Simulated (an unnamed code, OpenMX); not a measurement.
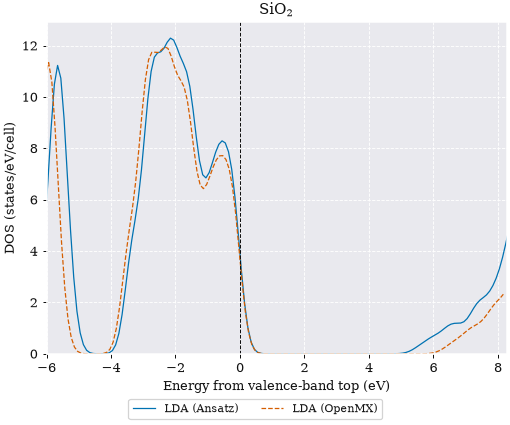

Total densities of states of SiO₂, space group I4/mmm (No. 139), 12 atoms in the primitive cell (a = 8.944 Å, c = 5.224 Å (tetragonal axes)), by two programs with one functional on the same cell. The DOS curves are built from the levels of the k mesh with Gaussians 0.55 eV wide, which also blur the band edges; ripples of that width can come from the mesh. Each is counted from its own valence-band top.

> What changes from one program to the other?

LDA (unnamed code) gives a gap of 5.33 eV and LDA (OpenMX) gives a gap of 6.22 eV. No single filled peak stands out in both curves.

Settings. LDA (unnamed code): unnamed-code PAW, no spin polarisation, no spin-orbit coupling, 6×6×6 k mesh, 420 eV cutoff, Fermi-Dirac smearing of 0.05 eV (unnamed code). LDA (OpenMX): OpenMX 2013 LDA set, Si7.0-s2p2d1, O6.0-s2p2d1, grid cutoff 400 Ry, no spin polarisation, no spin-orbit coupling, 7×7×7 k mesh, Fermi-Dirac smearing of 0.05 eV (OpenMX).

Gaps are the smallest over all k points computed. LDA, GGA and most meta-GGA functionals understate gaps. The usual form of SiO2 is α-quartz. LDA (unnamed code): the PAW data sets were made with another functional. LDA (OpenMX): the basis of atomic orbitals isn't converged, which shifts gaps and empty levels.

Wall time with 12 atoms in the input: LDA band structure in the unnamed code, 29 s on 4 threads of Arm Neoverse V1. The hosts were shared, so the times are rough. The unnamed code was a development build.
